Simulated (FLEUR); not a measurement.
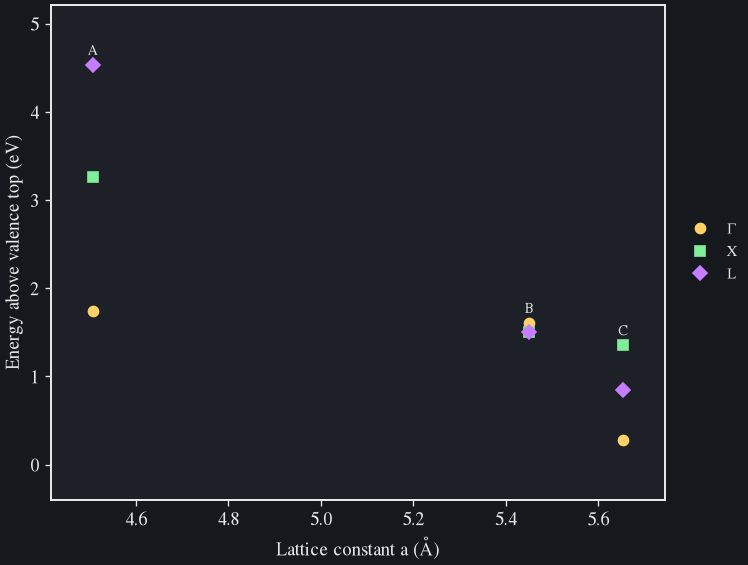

Lowest conduction level at each named k point, counted from the valence-band top at Γ, for three zincblende crystals against the lattice constant, each in its database cell. All by FLEUR with LDA, without spin-orbit coupling, no moments; potentials: all-electron.

> Which letter is which compound? They are GaN, GaAs and GaP.

A is GaN; B is GaP; C is GaAs.

> How does the value at Γ change from N to As?

GaN 1.74, GaP 1.61 and GaAs 0.28 eV: it falls at each step to the heavier element.

> With the valence top at Γ, which of these have their lowest conduction level there too?

GaN and GaAs (direct among these points); GaP has it at X or L.

```csv
compound,a (Å),k mesh,Γ (eV),X (eV),L (eV),smallest gap found (eV)
GaN,4.507,10×10×10,1.74,3.26,4.53,1.74
GaP,5.451,8×8×8,1.61,1.50,1.50,1.44
GaAs,5.654,8×8×8,0.28,1.35,0.85,0.28
```

LDA, GGA and most meta-GGA functionals understate gaps. The usual form of GaN is wurtzite. GaP: measured GaP has its conduction bottom near X; the order of its valleys hangs on the functional and the volume. GaAs: spin-orbit coupling is left out, which matters for As. The cells aren't all at rest for this functional, so they lie at different pressures. In GaP the smallest gap lies off the points plotted.

Run times: 3 timed runs behind this (LDA band structure; inputs of 2 atoms) needed 89 s to 4.2 min of wall time each, on one thread of Arm Neoverse V2 or Intel Xeon at 2.5 GHz (Skylake/Cascade Lake). Launch command: `inpgen -f crystal.txt -profile fastHighL; fleur_MPI; fleur_MPI (bands)`. The hosts were shared with other jobs.
